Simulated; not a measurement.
# A bilayer of two SnS₂ sheets: a line through a two-coordinate scan, part 2 of 2

One line of a two-coordinate grid on a bilayer of two SnS₂ sheets (6 atoms in the cell): distance between the facing planes of atoms is varied, at slide of the upper layer along the long diagonal of the hexagonal surface cell, from S4 above S3 = 2.12 Å.

DFT PBE+D3(BJ), scalar-relativistic, plane waves, PAW. Earlier steps stand in the parts before.

### 6 Point (2.12 Å, 4.14 Å)

Contents of input.yaml:

```yaml
crystal:
  lattice:
    - [3.664784529, 0.0, 0.0]
    - [-1.8323922645, 3.1737965015, 0.0]
    - [0.0, 0.0, 23.4366472095]
  atoms:
    - { symbol: S, position: [0.3333333333, 0.6666666667, 0.1920069863] }
    - { symbol: Sn, position: [0.0, 0.0, 0.2553335274] }
    - { symbol: S, position: [0.6666666667, 0.3333333333, 0.3186600685] }
    - { symbol: S, position: [1.0, 0.0, 0.4953064959] }
    - { symbol: Sn, position: [0.6666666667, -0.6666666667, 0.558633037] }
    - { symbol: S, position: [1.3333333333, -0.3333333333, 0.6219595781] }
basis:
  ecutwfc: 420
kpoints:
  mp_grid: { grid: [9, 9, 1] }
hamiltonian:
  xc: pbe
  dispersion: d3bj
scf:
  occupations: { method: gaussian, width: 0.05 }
output:
  forces: true
  eigenvalues: true
efield:
  axis: 3
  dipole_correction: true
  ramp_width: 0.04
```

On the command line:

```bash
$ dft run input.yaml --threads 1 --pin off --max-ram 3072MiB --backend cpu --events-out ev --progress --plain --runs-dir out
```

Standard output, shortened:

```text
Warning: RAYON_NUM_THREADS=1 ignored (pool sized by the plan → 1); use --threads N
[...]
Pseudopotentials: kind: paw
Pseudopotential: S, paw, valence charge 6, recommended cutoff 420 eV (normal), S.paw
Pseudopotential: Sn, paw, valence charge 14, recommended cutoff 420 eV (normal), Sn.paw
Functional definition: PBE
[...]
Crystal: 6 atoms, lattice volume = 272.598 Å³
Basis set: ecut = 420 eV, 5287 PW (Γ), exchange–correlation on 50×50×320 points (8 copies of the dense FFT grid, shifted against one another)
Bands: 32, of which v1, the nominal top of the filled ones, is band 26 counted from 1 (25 counted from 0)
Symmetry: 6 space group operations
k-points: 12 of 81 (time reversal used)
[...]
SCF converged after 7 iterations
Free energy (F): -15660.454696 eV
[...]
E sigma→0 (E₀):  -15660.454696 eV
Fermi energy:    0.562236 eV
Dipole field:    D = 0.000024 V/Å  (p = 0.000035 e·Å, saw-weighted, corrected)
Work function:   Φ+ = 5.9724 eV   Φ− = 5.9729 eV
Levels:          The Fermi level and band energies are counted from a zero that moves with the ramp; work functions are not
[...]
--- Forces (eV/Å), atoms counted from 1 ---
  atom   1  S      0.00000000     0.00000000     0.00708158
  atom   2  Sn     0.00000000     0.00000000     0.02510481
  atom   3  S      0.00000000    -0.00000000     0.04714358
  atom   4  S      0.00000000     0.00000000    -0.04717420
  atom   5  Sn    -0.00000000    -0.00000000    -0.02505479
  atom   6  S      0.00000000    -0.00000000    -0.00710978
[...]
--- Band table (eV; the first three rows and the last of 12) ---
[...]
```

It took 9.8 s on 1 thread of Arm Neoverse V2, shared host; peak memory 0.42 GiB.

Read from this run: gap on the mesh 1.59 eV; ionisation potential 6.77 eV; electron affinity 5.18 eV.

On the map this point reads −166 mJ/m².

### 7 Point (2.12 Å, 4.74 Å)

input.yaml, as its differences from that of step 6:

```diff
@@ -9,5 +9,5 @@
     - { symbol: S, position: [0.6666666667, 0.3333333333, 0.3186600685] }
-    - { symbol: S, position: [1.0, 0.0, 0.4953064959] }
-    - { symbol: Sn, position: [0.6666666667, -0.6666666667, 0.558633037] }
-    - { symbol: S, position: [1.3333333333, -0.3333333333, 0.6219595781] }
+    - { symbol: S, position: [1.0, 0.0, 0.5209074274] }
+    - { symbol: Sn, position: [0.6666666667, -0.6666666667, 0.5842339685] }
+    - { symbol: S, position: [1.3333333333, -0.3333333333, 0.6475605096] }
 basis:
```

On the command line:

```bash
$ dft run input.yaml --threads 1 --pin off --max-ram 3072MiB --backend cpu --events-out ev --progress --plain --runs-dir out
```

Standard output, shortened:

```text
Warning: RAYON_NUM_THREADS=1 ignored (pool sized by the plan → 1); use --threads N
[...]
[... 4 set-up lines as earlier in the session ...]
[...]
Crystal: 6 atoms, lattice volume = 272.598 Å³
Basis set: ecut = 420 eV, 5287 PW (Γ), exchange–correlation on 50×50×320 points (8 copies of the dense FFT grid, shifted against one another)
Bands: 32, of which v1, the nominal top of the filled ones, is band 26 counted from 1 (25 counted from 0)
[... 1 set-up line as earlier in the session ...]
k-points: 12 of 81 (time reversal used)
[...]
SCF iter   7: F=-15660.415096 eV  HF=-15660.415096 eV  |F-HF|=9.17e-8  |Δ(HF+E_count)|=   1.93e-7  Δρ=5.87e-6  dr2=8.10e-8  ethr=1.92e-10  p=-0.000 e·Å  D=-6.38e-6 V/Å  ΔV_dip=0.00 eV  dr2_dipole=2.86e-9  V_vac-E_F(+/−)=5.96/5.96 eV  ⟨swp⟩=12.2  Hψ=2236  notcnv=0
[...]
SCF converged after 7 iterations
Free energy (F): -15660.415096 eV
[...]
E sigma→0 (E₀):  -15660.415096 eV
Fermi energy:    0.573649 eV
Dipole field:    D = 0.000055 V/Å  (p = 0.000083 e·Å, saw-weighted, corrected)
Work function:   Φ+ = 5.9607 eV   Φ− = 5.9620 eV
Levels:          The Fermi level and band energies are counted from a zero that moves with the ramp; work functions are not
[...]
--- Forces (eV/Å), atoms counted from 1 ---
  atom   1  S      0.00000000     0.00000000     0.00511929
  atom   2  Sn     0.00000000     0.00000000     0.01655907
  atom   3  S      0.00000000    -0.00000000     0.03142153
  atom   4  S      0.00000000     0.00000000    -0.03149001
  atom   5  Sn    -0.00000000    -0.00000000    -0.01644027
  atom   6  S      0.00000000    -0.00000000    -0.00518960
[...]
--- Band table (eV; the first three rows and the last of 12) ---
[...]
```

Wall time 9.6 s (1 thread of Arm Neoverse V2, shared host); peak memory 0.42 GiB.

From the log: gap on the mesh 1.61 eV; ionisation potential 6.77 eV; electron affinity 5.15 eV.

That is −112 mJ/m² from the zero.

### 8 What came out

What follows sums up all 2 parts.

```
distance between the facing planes of atoms (Å)  step  energy (mJ/m²)  slope (mJ/m² per Å)  band gap on the k-mesh (eV)  binding energy against the separate layers (meV/Å²)
                                           2.94     3            −285                  −22                         1.40                                                −17.8
                                           3.21     4            −275                   82                         1.47                                                −17.2
                                           3.46     –            −249                  120                         1.51                                                −15.5
                                           3.74     5            −214                  127                         1.55                                                −13.4
                                           4.14     6            −166                  109                         1.59                                                −10.4
                                           4.74     7            −112                   73                         1.61                                                 −7.0
```

Energies count from the two layers apart. Rows without a step come from runs not printed here or follow by symmetry. Slopes come from the forces (and the stress, where the cell changes), not from differences of energies.

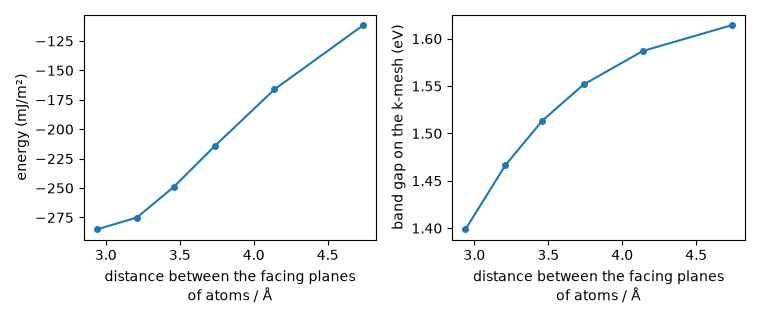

Energy and band gap on the k-mesh along the line.

**Reading.** The lowest point computed is at the end of the line, 2.94 Å, but the slope there points inward, so the minimum lies between it and the next point. The highest point computed, at 4.74 Å, lies 174 mJ/m² above the lowest. This is one cut through a surface in two coordinates; the map's lowest point lies off it.

These are semilocal Kohn-Sham gaps, which aren't the measured quantity. Such gaps usually fall short of the measured ones.
